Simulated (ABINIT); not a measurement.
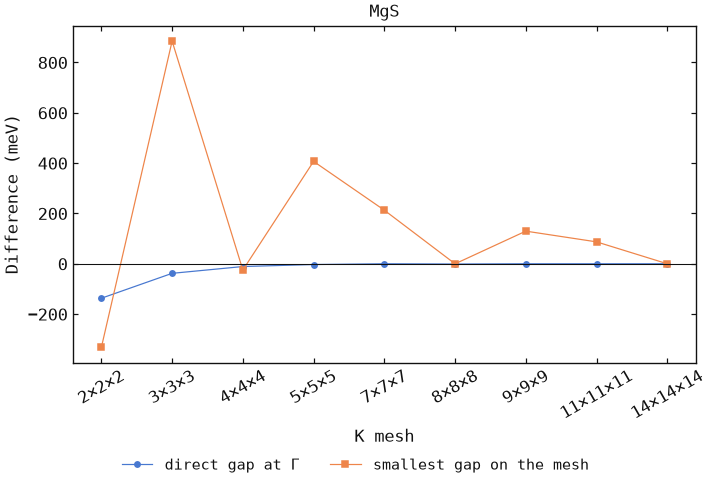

Gaps of rocksalt MgS, space group Fm-3m (No. 225), 2 atoms in the primitive cell (cubic a = 5.203 Å) as the k mesh is raised, all else fixed. The plot shows differences from the last run, and for the smallest gap from the finest mesh that holds both band edges. Method: PBE, JTH PAW PBE v2.0, no spin polarisation, no spin-orbit coupling, 544 eV cutoff (ABINIT).

**How well are these gaps converged with the k mesh?**

The direct gap at Γ starts −137 meV from the last run and stays within 10 meV of it from 5×5×5 on. The smallest gap needs the band edges (Γ and X) on the mesh. The meshes that have them give 2.450 eV (2×2×2), 2.758 eV (4×4×4), 2.782 eV (8×8×8) and 2.783 eV (14×14×14), the last being the best value; the others give 3.667 eV (3×3×3), 3.189 eV (5×5×5), 2.995 eV (7×7×7), 2.912 eV (9×9×9) and 2.870 eV (11×11×11).

```
  k mesh  direct gap at Γ (eV)  smallest gap on the mesh (eV)
   2×2×2                 3.569                          2.450
   3×3×3                 3.668                          3.667
   4×4×4                 3.695                          2.758
   5×5×5                 3.703                          3.189
   7×7×7                 3.706                          2.995
   8×8×8                 3.705                          2.782
   9×9×9                 3.706                          2.912
11×11×11                 3.706                          2.870
14×14×14                 3.706                          2.783
```

LDA, GGA and most meta-GGA functionals understate gaps.

Timing: 9 timed runs behind this (PBE single point; inputs of 2 atoms) needed 3 to 36 s of wall time each (median 8.6 s), on one thread of Arm Neoverse V2. Launch command: `abinit run.abi > log 2>&1`. The hosts were shared with other jobs, which can slow a run.
